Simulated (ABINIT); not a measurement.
## Geometry relaxation, with input and output: MoPt (part 3 of 3)

Continued. System: MoPt (P-6m2, 2 atoms in the cell). Method: Kohn-Sham DFT of a periodic cell, LDA, JTH PAW LDA v2.0, no spin polarisation (ABINIT 10.8.3); cutoff 435.38 eV, 8×8×4 k-mesh, fermi-dirac of 0.05 eV. The structure derives from a Materials Project entry.

Geometry of the input (Å; fractional positions):
```
2.8215  0.0000  0.0000
-1.4107  2.4435  0.0000
0.0000  0.0000  4.5271
Pt 0.3333  0.6667  0.5000
Mo 0.6667  0.3333  0.0000
```

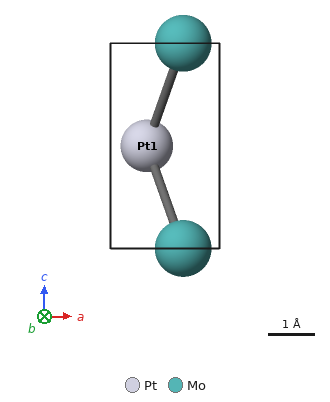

*The geometry at step 3 of the log (ball-and-stick view of the cell of the calculation, along the b axis; atoms are numbered from 1 in the order of the input).*

**Log, continued**
```
--- !ResultsGS
iteration_state: {dtset: 1, itime: 5, icycle: 1, }
comment   : Summary of ground state results
lattice_vectors:
- [  5.1942491,   0.0000000,   0.0000000, ]
- [ -2.5971245,   4.4983516,   0.0000000, ]
- [  0.0000000,   0.0000000,   8.5108125, ]
lattice_lengths: [   5.19425,    5.19425,    8.51081, ]
lattice_angles: [ 90.000,  90.000, 120.000, ] # degrees, (23, 13, 12)
lattice_volume:   1.9885989E+02
convergence: {deltae:  3.820E-11, res2:  8.000E-11, residm:  2.089E-07, diffor: null, }
etotal    :  -9.62592587E+01
entropy   :   0.00000000E+00
fermie    :   4.58036758E-01
cartesian_stress_tensor: # hartree/bohr^3
- [ -5.48468158E-06,   0.00000000E+00,   0.00000000E+00, ]
- [  0.00000000E+00,  -5.48467974E-06,   0.00000000E+00, ]
- [  0.00000000E+00,   0.00000000E+00,  -3.15970657E-06, ]
pressure_GPa:   1.3856E-01
xred      :
- [  3.3333E-01,   6.6667E-01,   5.0000E-01, Pt]
- [  6.6667E-01,   3.3333E-01,   0.0000E+00, Mo]
cartesian_forces: # hartree/bohr
- [ -1.03677940E-28,  -5.98584868E-29,  -0.00000000E+00, ]
- [  1.03677940E-28,   5.98584868E-29,  -0.00000000E+00, ]
force_length_stats: {min:   1.19716974E-28, max:   1.19716974E-28, mean:   1.19716974E-28, }
...

 Integrated electronic density in atomic spheres:
 ------------------------------------------------
 Atom  Sphere_radius  Integrated_density
    1        2.51622          8.78137885
    2        2.20740         11.32090021

---OUTPUT-----------------------------------------------------------------------

 Cartesian coordinates (xcart) [bohr]
 -1.43773190019175E-17  2.99890109612497E+00  4.25540626922333E+00
  2.59712453274943E+00  1.49945054806249E+00  0.00000000000000E+00
 Reduced coordinates (xred)
  3.33333333333333E-01  6.66666666666667E-01  5.00000000000000E-01
  6.66666666666667E-01  3.33333333333333E-01  0.00000000000000E+00
 Cartesian forces (fcart) [Ha/bohr]; max,rms= 1.03678E-28 6.91186E-29 (free atoms)
 -1.03677940322093E-28 -5.98584867555583E-29 -0.00000000000000E+00
  1.03677940322093E-28  5.98584867555583E-29 -0.00000000000000E+00
 Gradient of E wrt nuclear positions in reduced coordinates (gred)
  5.38529044630877E-28  6.24470344445201E-44  0.00000000000000E+00
 -5.38529044630877E-28  2.72360672722682E-44 -0.00000000000000E+00
 Scale of Primitive Cell (acell) [bohr]
  5.19424906549887E+00  5.19424906539655E+00  8.51081253844666E+00
 Real space primitive translations (rprimd) [bohr]
  5.19424906549887E+00  0.00000000000000E+00  0.00000000000000E+00
 -2.59712453274943E+00  4.49835164418746E+00  0.00000000000000E+00
  0.00000000000000E+00  0.00000000000000E+00  8.51081253844666E+00
 Unitary Cell Volume (ucvol) [Bohr^3]=  1.98859891008014E+02
 Angles (23,13,12)= [degrees]
  9.00000000000000E+01  9.00000000000000E+01  1.20000000000652E+02
 Lengths [Bohr]
  5.19424906549887E+00  5.19424906539655E+00  8.51081253844666E+00
 Stress tensor in cartesian coordinates (strten) [Ha/bohr^3]
 -5.48468158101389E-06  0.00000000000000E+00  0.00000000000000E+00
  0.00000000000000E+00 -5.48467973796735E-06  0.00000000000000E+00
  0.00000000000000E+00  0.00000000000000E+00 -3.15970656754316E-06
 Total energy (etotal) [Ha]= -9.62592587025825E+01

 Difference of energy with previous step (new-old):
           Absolute (Ha)=-2.71906E-05
           Relative     =-2.82473E-07

--- Iteration: ( 6/50) Internal Cycle: (1/1)
--------------------------------------------------------------------------------

---SELF-CONSISTENT-FIELD CONVERGENCE--------------------------------------------

--- !BeginCycle
iteration_state: {dtset: 1, itime: 6, icycle: 1, }
solver: {iscf: 17, nstep: 80, nline: 4, wfoptalg: 10, }
tolerances: {tolvrs: 1.00E-10, }
...

     iter   Etot(hartree)      deltaE(h)  residm     nres2
 ETOT  1  -96.259262524161    -9.626E+01 8.335E-07 1.188E-03
 ETOT  2  -96.259268294447    -5.770E-06 5.689E-07 2.953E-03
 ETOT  3  -96.259257828765     1.047E-05 1.365E-06 4.293E-05
 ETOT  4  -96.259258940504    -1.112E-06 2.154E-07 4.509E-05
 ETOT  5  -96.259258940287     2.163E-10 1.644E-08 2.036E-05
 ETOT  6  -96.259258929888     1.040E-08 7.331E-09 4.846E-06
 ETOT  7  -96.259258921443     8.445E-09 2.560E-09 1.261E-06
 ETOT  8  -96.259258920569     8.737E-10 1.925E-09 5.430E-08
 ETOT  9  -96.259258920804    -2.353E-10 1.242E-09 1.033E-08
 ETOT 10  -96.259258920809    -4.732E-12 8.885E-10 7.798E-09
 ETOT 11  -96.259258920776     3.293E-11 5.931E-10 1.050E-09
 ETOT 12  -96.259258920777    -3.979E-13 3.618E-10 6.098E-11

 At SCF step   12       nres2   =  6.10E-11 < tolvrs=  1.00E-10 =>converged.

 Cartesian components of stress tensor (hartree/bohr^3)
  sigma(1 1)= -3.80186725E-07  sigma(3 2)=  0.00000000E+00
  sigma(2 2)= -3.80184883E-07  sigma(3 1)=  0.00000000E+00
  sigma(3 3)= -2.72557946E-07  sigma(2 1)=  0.00000000E+00

--- !ResultsGS
iteration_state: {dtset: 1, itime: 6, icycle: 1, }
comment   : Summary of ground state results
lattice_vectors:
- [  5.1953061,   0.0000000,   0.0000000, ]
- [ -2.5976531,   4.4992671,   0.0000000, ]
- [  0.0000000,   0.0000000,   8.5108949, ]
lattice_lengths: [   5.19531,    5.19531,    8.51089, ]
lattice_angles: [ 90.000,  90.000, 120.000, ] # degrees, (23, 13, 12)
lattice_volume:   1.9894276E+02
convergence: {deltae: -3.979E-13, res2:  6.098E-11, residm:  3.618E-10, diffor: null, }
etotal    :  -9.62592589E+01
entropy   :   0.00000000E+00
fermie    :   4.57775889E-01
cartesian_stress_tensor: # hartree/bohr^3
- [ -3.80186725E-07,   0.00000000E+00,   0.00000000E+00, ]
- [  0.00000000E+00,  -3.80184883E-07,   0.00000000E+00, ]
- [  0.00000000E+00,   0.00000000E+00,  -2.72557946E-07, ]
pressure_GPa:   1.0130E-02
xred      :
- [  3.3333E-01,   6.6667E-01,   5.0000E-01, Pt]
- [  6.6667E-01,   3.3333E-01,   0.0000E+00, Mo]
cartesian_forces: # hartree/bohr
- [ -2.07313691E-28,  -1.19692615E-28,  -0.00000000E+00, ]
- [  2.07313691E-28,   1.19692615E-28,  -0.00000000E+00, ]
force_length_stats: {min:   2.39385231E-28, max:   2.39385231E-28, mean:   2.39385231E-28, }
...

 Integrated electronic density in atomic spheres:
 ------------------------------------------------
 Atom  Sphere_radius  Integrated_density
    1        2.51622          8.78187102
    2        2.20740         11.32139811

---OUTPUT-----------------------------------------------------------------------

 Cartesian coordinates (xcart) [bohr]
 -1.44555572561363E-17  2.99951139076124E+00  4.25544744507724E+00
  2.59765306340825E+00  1.49975569538062E+00  0.00000000000000E+00
 Reduced coordinates (xred)
  3.33333333333333E-01  6.66666666666667E-01  5.00000000000000E-01
  6.66666666666667E-01  3.33333333333333E-01  0.00000000000000E+00
 Cartesian forces (fcart) [Ha/bohr]; max,rms= 2.07314E-28 1.38209E-28 (free atoms)
 -2.07313691045524E-28 -1.19692615334972E-28 -0.00000000000000E+00
  2.07313691045524E-28  1.19692615334972E-28 -0.00000000000000E+00
 Gradient of E wrt nuclear positions in reduced coordinates (gred)
  1.07705808926175E-27  7.14937575662676E-44  0.00000000000000E+00
 -1.07705808926175E-27 -7.14937575662676E-44 -0.00000000000000E+00
 Scale of Primitive Cell (acell) [bohr]
  5.19530612681651E+00  5.19530612671417E+00  8.51089489015449E+00
 Real space primitive translations (rprimd) [bohr]
  5.19530612681651E+00  0.00000000000000E+00  0.00000000000000E+00
 -2.59765306340825E+00  4.49926708614186E+00  0.00000000000000E+00
  0.00000000000000E+00  0.00000000000000E+00  8.51089489015449E+00
 Unitary Cell Volume (ucvol) [Bohr^3]=  1.98942762618407E+02
 Angles (23,13,12)= [degrees]
  9.00000000000000E+01  9.00000000000000E+01  1.20000000000652E+02
 Lengths [Bohr]
  5.19530612681651E+00  5.19530612671417E+00  8.51089489015449E+00
 Stress tensor in cartesian coordinates (strten) [Ha/bohr^3]
 -3.80186724775744E-07  0.00000000000000E+00  0.00000000000000E+00
  0.00000000000000E+00 -3.80184883005952E-07  0.00000000000000E+00
  0.00000000000000E+00  0.00000000000000E+00 -2.72557946032204E-07
 Total energy (etotal) [Ha]= -9.62592589207767E+01

 Difference of energy with previous step (new-old):
           Absolute (Ha)=-2.18194E-07
           Relative     =-2.26673E-09

--- Iteration: ( 7/50) Internal Cycle: (1/1)
--------------------------------------------------------------------------------

---SELF-CONSISTENT-FIELD CONVERGENCE--------------------------------------------

--- !BeginCycle
iteration_state: {dtset: 1, itime: 7, icycle: 1, }
solver: {iscf: 17, nstep: 80, nline: 4, wfoptalg: 10, }
tolerances: {tolvrs: 1.00E-10, }
...

     iter   Etot(hartree)      deltaE(h)  residm     nres2
 ETOT  1  -96.259258942903    -9.626E+01 1.402E-07 6.889E-06
 ETOT  2  -96.259258977519    -3.462E-08 3.200E-09 1.766E-05
 ETOT  3  -96.259258915495     6.202E-08 7.955E-09 2.379E-07
 ETOT  4  -96.259258922100    -6.605E-09 1.263E-09 2.627E-07
 ETOT  5  -96.259258922116    -1.550E-11 5.793E-11 1.186E-07
 ETOT  6  -96.259258922063     5.238E-11 4.323E-11 2.751E-08
 ETOT  7  -96.259258922018     4.528E-11 3.478E-12 7.450E-09
 ETOT  8  -96.259258922013     5.457E-12 3.392E-12 3.688E-10
 ETOT  9  -96.259258922014    -1.364E-12 1.304E-12 6.075E-11

 At SCF step    9       nres2   =  6.08E-11 < tolvrs=  1.00E-10 =>converged.

 Cartesian components of stress tensor (hartree/bohr^3)
  sigma(1 1)= -2.47550133E-08  sigma(3 2)=  0.00000000E+00
  sigma(2 2)= -2.47531717E-08  sigma(3 1)=  0.00000000E+00
  sigma(3 3)= -2.24489648E-08  sigma(2 1)=  0.00000000E+00

--- !ResultsGS
iteration_state: {dtset: 1, itime: 7, icycle: 1, }
comment   : Summary of ground state results
lattice_vectors:
- [  5.1953794,   0.0000000,   0.0000000, ]
- [ -2.5976897,   4.4993305,   0.0000000, ]
- [  0.0000000,   0.0000000,   8.5109338, ]
lattice_lengths: [   5.19538,    5.19538,    8.51093, ]
lattice_angles: [ 90.000,  90.000, 120.000, ] # degrees, (23, 13, 12)
lattice_volume:   1.9894928E+02
convergence: {deltae: -1.364E-12, res2:  6.075E-11, residm:  1.304E-12, diffor: null, }
etotal    :  -9.62592589E+01
entropy   :   0.00000000E+00
fermie    :   4.57755163E-01
cartesian_stress_tensor: # hartree/bohr^3
- [ -2.47550133E-08,   0.00000000E+00,   0.00000000E+00, ]
- [  0.00000000E+00,  -2.47531717E-08,   0.00000000E+00, ]
- [  0.00000000E+00,   0.00000000E+00,  -2.24489648E-08, ]
pressure_GPa:   7.0568E-04
xred      :
- [  3.3333E-01,   6.6667E-01,   5.0000E-01, Pt]
- [  6.6667E-01,   3.3333E-01,   0.0000E+00, Mo]
cartesian_forces: # hartree/bohr
- [ -0.00000000E+00,  -0.00000000E+00,  -0.00000000E+00, ]
- [ -0.00000000E+00,  -0.00000000E+00,  -0.00000000E+00, ]
force_length_stats: {min:   0.00000000E+00, max:   0.00000000E+00, mean:   0.00000000E+00, }
...

 Integrated electronic density in atomic spheres:
 ------------------------------------------------
 Atom  Sphere_radius  Integrated_density
    1        2.51622          8.78190976
    2        2.20740         11.32143601

---OUTPUT-----------------------------------------------------------------------

 Cartesian coordinates (xcart) [bohr]
 -8.84758489707747E-17  2.99955369584339E+00  4.25546691165210E+00
  2.59768970068410E+00  1.49977684792170E+00  0.00000000000000E+00
 Reduced coordinates (xred)
  3.33333333333333E-01  6.66666666666667E-01  5.00000000000000E-01
  6.66666666666667E-01  3.33333333333333E-01  0.00000000000000E+00
 Cartesian forces (fcart) [Ha/bohr]; max,rms= 0.00000E+00 0.00000E+00 (free atoms)
 -0.00000000000000E+00 -0.00000000000000E+00 -0.00000000000000E+00
 -0.00000000000000E+00 -0.00000000000000E+00 -0.00000000000000E+00
 Gradient of E wrt nuclear positions in reduced coordinates (gred)
  0.00000000000000E+00 -0.00000000000000E+00  0.00000000000000E+00
  0.00000000000000E+00 -0.00000000000000E+00  0.00000000000000E+00
 Scale of Primitive Cell (acell) [bohr]
  5.19537940136821E+00  5.19537940126587E+00  8.51093382330419E+00
 Real space primitive translations (rprimd) [bohr]
  5.19537940136821E+00  0.00000000000000E+00  0.00000000000000E+00
 -2.59768970068410E+00  4.49933054376509E+00  0.00000000000000E+00
  0.00000000000000E+00  0.00000000000000E+00  8.51093382330419E+00
 Unitary Cell Volume (ucvol) [Bohr^3]=  1.98949284522679E+02
 Angles (23,13,12)= [degrees]
  9.00000000000000E+01  9.00000000000000E+01  1.20000000000652E+02
 Lengths [Bohr]
  5.19537940136821E+00  5.19537940126587E+00  8.51093382330419E+00
 Stress tensor in cartesian coordinates (strten) [Ha/bohr^3]
 -2.47550133447572E-08  0.00000000000000E+00  0.00000000000000E+00
  0.00000000000000E+00 -2.47531716790483E-08  0.00000000000000E+00
  0.00000000000000E+00  0.00000000000000E+00 -2.24489647843162E-08
 Total energy (etotal) [Ha]= -9.62592589220139E+01

 Difference of energy with previous step (new-old):
           Absolute (Ha)=-1.23724E-09
           Relative     =-1.28532E-11

 At Broyd/MD step   7, gradients are converged :
  max grad (force/stress) = 2.4755E-06 < tolmxf= 2.0000E-05 ha/bohr (free atoms)

================================================================================

 ----iterations are completed or convergence reached----

 Mean square residual over all n,k,spin=   52.249E-15; max=  13.043E-13
 reduced coordinates (array xred) for    2 atoms
       0.333333333333      0.666666666667      0.500000000000
       0.666666666667      0.333333333333      0.000000000000
 rms dE/dt=  0.0000E+00; max dE/dt=  0.0000E+00; dE/dt below (all hartree)
    1       0.000000000000      0.000000000000      0.000000000000
    2       0.000000000000      0.000000000000      0.000000000000

 cartesian coordinates (angstrom) at end:
    1     -0.00000000000000     1.58729545764335     2.25189610987035
    2      1.37463818966689     0.79364772882168     0.00000000000000

 cartesian forces (hartree/bohr) at end:
    1     -0.00000000000000    -0.00000000000000    -0.00000000000000
    2     -0.00000000000000    -0.00000000000000    -0.00000000000000
 frms,max,avg= 0.0000000E+00 0.0000000E+00   0.000E+00  0.000E+00  0.000E+00 h/b

 cartesian forces (eV/Angstrom) at end:
    1     -0.00000000000000    -0.00000000000000    -0.00000000000000
    2     -0.00000000000000    -0.00000000000000    -0.00000000000000
 frms,max,avg= 0.0000000E+00 0.0000000E+00   0.000E+00  0.000E+00  0.000E+00 e/A
 length scales=  5.195379401368  5.195379401266  8.510933823304 bohr
              =  2.749276379334  2.749276379280  4.503792219741 angstroms
 Fermi (or HOMO) energy (hartree) =   0.45776   Average Vxc (hartree)=  -0.47293
 Eigenvalues (hartree) for nkpt=  30  k points:
 kpt#   1, nband= 16, wtk=  0.00391, kpt=  0.0000  0.0000  0.0000 (reduced coord)
  -1.78468   -0.84002   -0.80549   -0.80549    0.09261    0.20705    0.30188    0.30188
   0.35172    0.36476    0.36476    0.42970    0.42970    0.45786    0.54094    0.54094
      occupation numbers for kpt#   1
   2.00000    2.00000    2.00000    2.00000    2.00000    2.00000    2.00000    2.00000
   2.00000    2.00000    2.00000    2.00000    2.00000    0.97266    0.00000    0.00000
 prteigrs : prtvol=0 or 1, do not print more k-points.

--- !EnergyTerms
iteration_state     : {dtset: 1, itime: 7, icycle: 1, }
comment             : Components of total free energy in Hartree
kinetic             :  1.76278950421273E+01
hartree             :  1.29525746117383E+01
xc                  : -6.78434346375087E+00
Ewald energy        : -9.07038621297988E+01
psp_core            :  6.97539528520611E+00
local_psp           : -4.72124328539089E+01
PAW spherical_terms :  1.08862818344764E+01
internal            : -9.62584916739104E+01
'-kT*entropy'       : -7.75206722403630E-04
total_energy        : -9.62592668806329E+01
total_energy_eV     : -2.61934809084387E+03
...

--- !EnergyTermsDC
iteration_state     : {dtset: 1, itime: 7, icycle: 1, }
comment             : '"Double-counting" decomposition of free energy'
band_energy         : -3.53961334623607E+00
Ewald energy        : -9.07038621297988E+01
psp_core            :  6.97539528520611E+00
xc_dc               : -1.12816829521860E+01
PAW spherical_terms :  2.29127942772323E+00
internal            : -9.62584837152915E+01
'-kT*entropy'       : -7.75206722403630E-04
total_energy_dc     : -9.62592589220140E+01
total_energy_dc_eV  : -2.61934787427881E+03
...

--- !EnergyTermsWithPAWCore
iteration_state     : {dtset: 1, itime: 7, icycle: 1, }
comment             : 'Components of total free energy, including PAW core contributions'
Total energy        : -2.24483942225196E+04
Total energy DC     : -2.24483942145610E+04
Total energy (eV)   : -6.10851925791029E+05
Total energy DC (eV): -6.10851925574464E+05
...

 Cartesian components of stress tensor (hartree/bohr^3)
  sigma(1 1)= -2.47550133E-08  sigma(3 2)=  0.00000000E+00
  sigma(2 2)= -2.47531717E-08  sigma(3 1)=  0.00000000E+00
  sigma(3 3)= -2.24489648E-08  sigma(2 1)=  0.00000000E+00

-Cartesian components of stress tensor (GPa)         [Pressure=  7.0568E-04 GPa]
- sigma(1 1)= -7.28317638E-04  sigma(3 2)=  0.00000000E+00
- sigma(2 2)= -7.28263454E-04  sigma(3 1)=  0.00000000E+00
- sigma(3 3)= -6.60471347E-04  sigma(2 1)=  0.00000000E+00

== END DATASET(S) ==============================================================
================================================================================

 -outvars: echo values of variables after computation  --------
            acell      5.1953794014E+00  5.1953794013E+00  8.5109338233E+00 Bohr
           etotal     -9.6259258922E+01
            fcart     -0.0000000000E+00 -0.0000000000E+00 -0.0000000000E+00
                      -0.0000000000E+00 -0.0000000000E+00 -0.0000000000E+00
            rprim      1.0000000000E+00  0.0000000000E+00  0.0000000000E+00
                      -5.0000000001E-01  8.6602540378E-01  0.0000000000E+00
                       0.0000000000E+00  0.0000000000E+00  1.0000000000E+00
           strten     -2.4755013345E-08 -2.4753171679E-08 -2.2448964784E-08
                       0.0000000000E+00  0.0000000000E+00  0.0000000000E+00
           xangst     -4.6819402959E-17  1.5872954576E+00  2.2518961099E+00
                       1.3746381897E+00  7.9364772882E-01  0.0000000000E+00
             xred      3.3333333333E-01  6.6666666667E-01  5.0000000000E-01
                       6.6666666667E-01  3.3333333333E-01  0.0000000000E+00
 Calculation completed.
```

**Trajectory as extended XYZ (Å, eV, eV/Å), 7 frames, from step=0 to step=6**
```
2
Lattice="2.8215 0.0000 0.0000 -1.4107 2.4435 0.0000 0.0000 0.0000 4.5271" Properties=species:S:1:pos:R:3:forces:R:3 step=0 energy=-2619.25427
Pt    0.0000    1.6290    2.2635    0.0000   0.0000   0.0000
Mo    1.4107    0.8145    0.0000    0.0000   0.0000   0.0000
2
Lattice="2.7735 0.0000 0.0000 -1.3868 2.4019 0.0000 0.0000 0.0000 4.4709" Properties=species:S:1:pos:R:3:forces:R:3 step=1 energy=-2619.34004
Pt    0.0000    1.6013    2.2355    0.0000   0.0000   0.0000
Mo    1.3868    0.8006    0.0000    0.0000   0.0000   0.0000
2
Lattice="2.7570 0.0000 0.0000 -1.3785 2.3877 0.0000 0.0000 0.0000 4.4714" Properties=species:S:1:pos:R:3:forces:R:3 step=2 energy=-2619.34571
Pt    0.0000    1.5918    2.2357    0.0000   0.0000   0.0000
Mo    1.3785    0.7959    0.0000    0.0000   0.0000   0.0000
2
Lattice="2.7522 0.0000 0.0000 -1.3761 2.3835 0.0000 0.0000 0.0000 4.4845" Properties=species:S:1:pos:R:3:forces:R:3 step=3 energy=-2619.34713
Pt    0.0000    1.5890    2.2422    0.0000   0.0000   0.0000
Mo    1.3761    0.7945    0.0000    0.0000   0.0000   0.0000
2
Lattice="2.7487 0.0000 0.0000 -1.3743 2.3804 0.0000 0.0000 0.0000 4.5037" Properties=species:S:1:pos:R:3:forces:R:3 step=4 energy=-2619.34787
Pt    0.0000    1.5870    2.2519    0.0000   0.0000   0.0000
Mo    1.3743    0.7935    0.0000    0.0000   0.0000   0.0000
2
Lattice="2.7492 0.0000 0.0000 -1.3746 2.3809 0.0000 0.0000 0.0000 4.5038" Properties=species:S:1:pos:R:3:forces:R:3 step=5 energy=-2619.34787
Pt    0.0000    1.5873    2.2519    0.0000   0.0000   0.0000
Mo    1.3746    0.7936    0.0000    0.0000   0.0000   0.0000
2
Lattice="2.7493 0.0000 0.0000 -1.3746 2.3809 0.0000 0.0000 0.0000 4.5038" Properties=species:S:1:pos:R:3:forces:R:3 step=6 energy=-2619.34787
Pt    0.0000    1.5873    2.2519    0.0000   0.0000   0.0000
Mo    1.3746    0.7936    0.0000    0.0000   0.0000   0.0000
```

**Key numbers**

```csv
quantity,value
outcome,converged
space group (tolerance 0.01 Å),P-6m2 (187)
electrons treated,24
free energy,−2619.3479 eV
Fermi energy,12.456 eV
gap on the k-point mesh,none (metallic)
pressure,0.00 GPa
final volume,29.48 Å³
largest force (length of the vector) at the end,under 0.001 eV/Å
final cell,"a = 2.749 Å, b = 2.749 Å, c = 4.504 Å, α = 90.00°, β = 90.00°, γ = 120.00°"
hardware,"4 threads of Arm Neoverse V1, 24 GiB of memory available, shared host"
wall time,34 s (CPU time 2.2 min)
peak memory,0.32 GiB
```

**Notes**

Spin–orbit coupling is left out, which matters for Pt.
